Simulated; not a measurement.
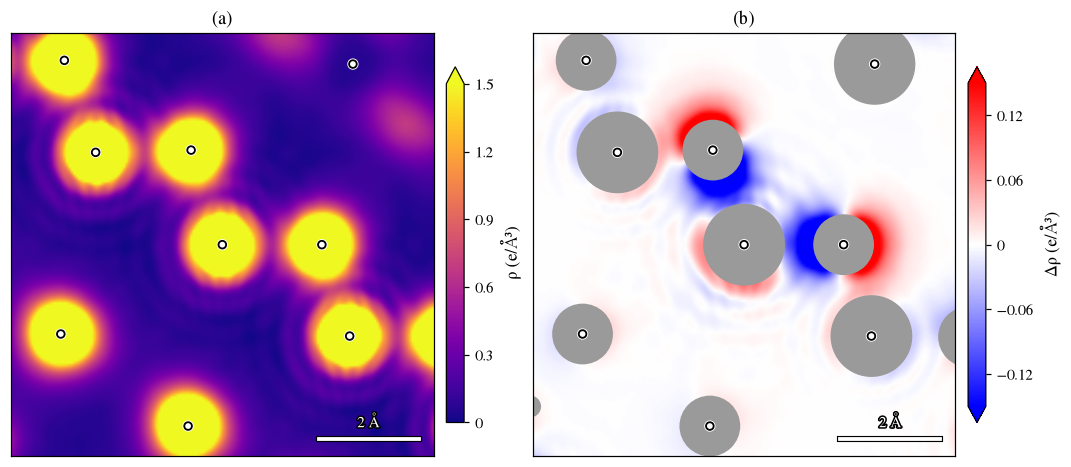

A point defect in AlGaN2, in a 48-site supercell (relaxed): (a) valence pseudo-density and (b) its difference from the perfect crystal, on a plane through the defect site (centre) and two of its neighbours; periodic copies of the defect may show near the edges. Circles mark nuclei; grey discs cover the cores in (b).

Host space group P3m1; k mesh 2×2×2, Gaussian smearing of 0.05 eV; spin-polarised. The host cell comes from a database of computed structures, not from a measurement. Periodic copies of the defect are only 7.5 Å apart, so its states may overlap. The defect started at one place with small seeded moments; other sites and spin states weren't tried.

The calculation used DFT PBE, scalar-relativistic, plane waves, PAW.

Question: Which defect is it: Zn on a gallium site, interstitial Li or a nitrogen vacancy?

Answer: Zn on a gallium site: the site holds an atom whose density differs from that of its host twins. Counted by group (filled d shells left out), the cell holds 1 valence electron fewer than the perfect one, and no moment. The electron count is odd, yet no moment remains: both spins share partly filled bands (by smearing, or filled at some k-points only), which isn't shown to be the ground state.

Cost: 3 timed runs behind this (inputs of 48 atoms) needed 11 s to 3.3 min of wall time each, on 4 threads of Intel Xeon Platinum 8488C (Sapphire Rapids). Launch command: `dft run input.yaml --threads 4 --pin off --max-ram 10240MiB --backend cpu --events-out ev --progress --plain --runs-dir out`. The machines were shared, and the program was a development build.
